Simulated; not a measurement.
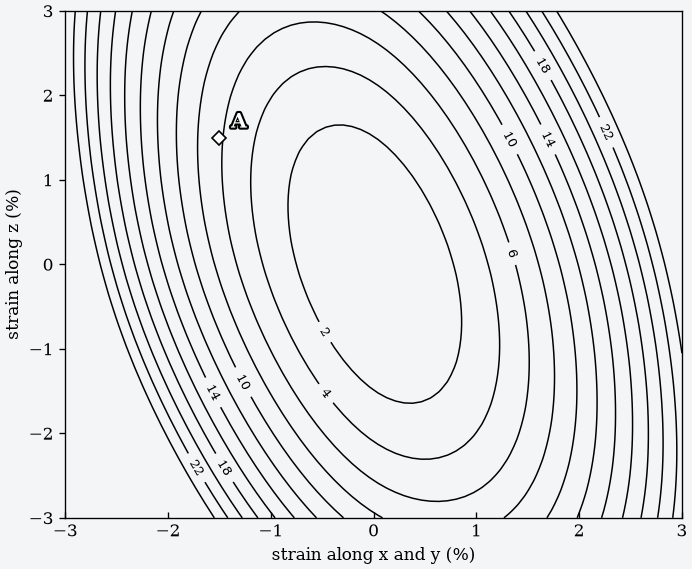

ZnSnO₃ (R-3, No. 148; 10 atoms in the cell). The cell is strained homogeneously, by one strain along x and y and another along z, with fractional coordinates fixed (x along [0 1 0], z along [0 0 −1] of the conventional cell). The first coordinate is: strain along x and y; the second: strain along z. The grid has 5 × 5 points. Points are written as (first, second). All energies are given in meV/atom relative to the lowest grid point. Method: DFT PBE, scalar-relativistic, plane waves, PAW. Settings: cutoff 420 eV, k-mesh 6×6×6, gaussian smearing 0.05 eV, no spin polarisation.

The picture shows contour lines labelled in meV/atom (none above 24), the point A. Between grid points the surface is interpolated.

**Is A at rest? If not, where is it pushed?**

A, at (−1.5 %, 1.5 %), is not a stationary point. The computed force is 8 meV/atom for each 1 % towards larger values of strain along x and y and 0.5 meV/atom for each 1 % towards smaller values of strain along z.
